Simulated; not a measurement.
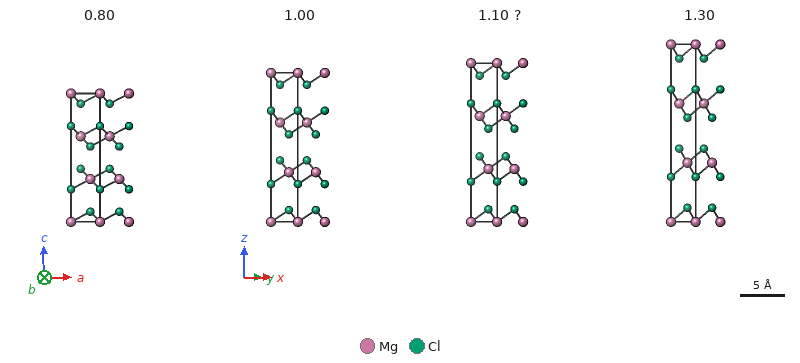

Energy scan for crystalline MgCl2 (R-3m), in which the ratio of the cell's length along z to its lengths across, counted as 1 for the reference, is changed at fixed volume (a c/a path), with the atoms kept at their fractional coordinates. x, y and z are the Cartesian axes of the input. The picture is a ball-and-stick view of the conventional cell (3 times the calculation's cell), repeated 2 × 2 × 1 with one cell outlined, seen along the b axis. Lengths and directions refer to the drawn axes.

Computed with an electronic-structure code, DFT LDA, scalar-relativistic, plane waves, PAW. Settings: plane-wave cutoff 420 eV; k-point mesh 9 × 9 × 9; occupations gaussian; smearing width 0.05 eV; no spin polarisation. Energies (free energies at the smearing named) are counted from the relaxed crystal.

```
axial ratio over its reference value  E − E(ref) (meV/atom)
                                0.80                   75.7
                                0.85                   42.8
                                0.92                   12.2
                                0.96                    3.0
                                1.00                    0.0
                                1.05                    4.8
                                1.10                      ?
                                1.20                   75.8
                                1.30                  169.9
```

Q: Fill in the missing row.

A: A straight line between the two neighbours gives 28.5 meV/atom. A cubic through the four nearest rows (1.00, 1.05, 1.20, 1.30) gives, with Lagrange weights, (−0.3333)(0.0) + (1.0667)(4.8) + (0.3333)(75.8) + (−0.0667)(169.9) = 19.1 meV/atom. The calculation gives 19.1 meV/atom, so the cubic is right to the digits shown and the straight line 9.4 meV/atom too high, as the curve bends upwards here.

The whole profile:

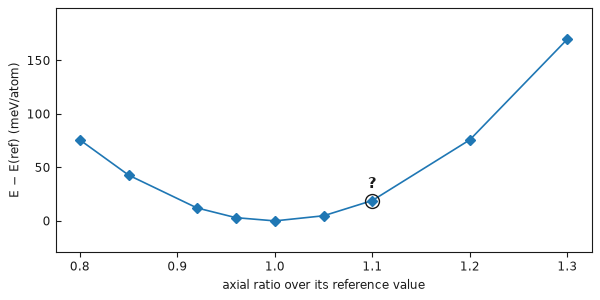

Cost: 9 of the runs behind this (LDA single point; inputs of 3 atoms) needed 3.2 to 3.7 s of wall time each (median 3.3 s), on one thread (processor not recorded). The program was a development build.
